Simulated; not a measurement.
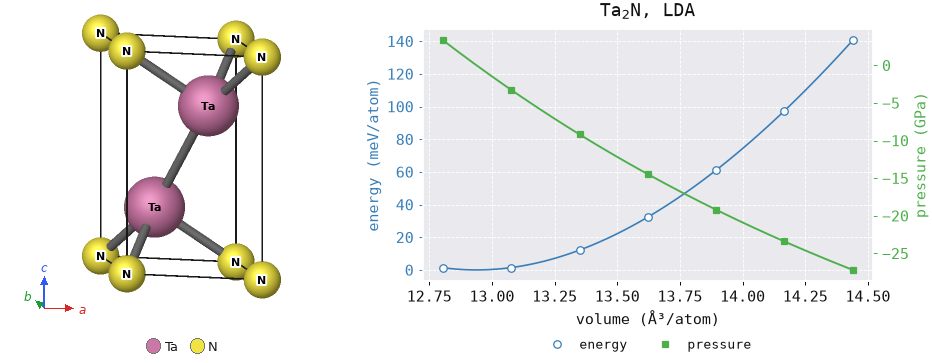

The figure shows the energy and pressure against volume for Ta₂N, space group P-3m1 (No. 164). The conventional cell is drawn beside the plot.

Cell as given: a = 3.113 Å, b = 3.113 Å, c = 4.870 Å, α = 90.00°, β = 90.00°, γ = 120.00°; 3 atoms.

How it was computed, with an electronic-structure code: all-electron LAPW DFT, no spin polarisation; energies at scaled volumes of the given cell, shape and fractions fixed, counted from the fit's minimum, third-order Birch-Murnaghan fit. Level: LDA.

k mesh 10×10×6; occupations Fermi–Dirac; smearing width 0.05 eV; potentials all electron LAPW, scalar relativistic; program settings basis error eV/atom 0.002.

What equilibrium volume and bulk modulus follow from the curve?

A third-order Birch–Murnaghan fit gives V0 = 12.94 Å³/atom, B0 = 314 GPa and B′ = 4.3.

Read off the course of the pressure.

It falls from 3.33 GPa at volume 12.80 Å³/atom to −27.21 GPa at 14.44 Å³/atom, and changes sign near 12.94 Å³/atom.

Keep in mind: the atomic fractions, and in a volume scan the shape, are frozen while scaling, which makes layered, chain and framework solids too stiff.

Cost: a run of the LDA equation of state behind this (3 atoms in its input) took 3.6 min of wall time on 2 threads of Arm Neoverse V1. The host was shared, so the time is rough. The program was a development build.
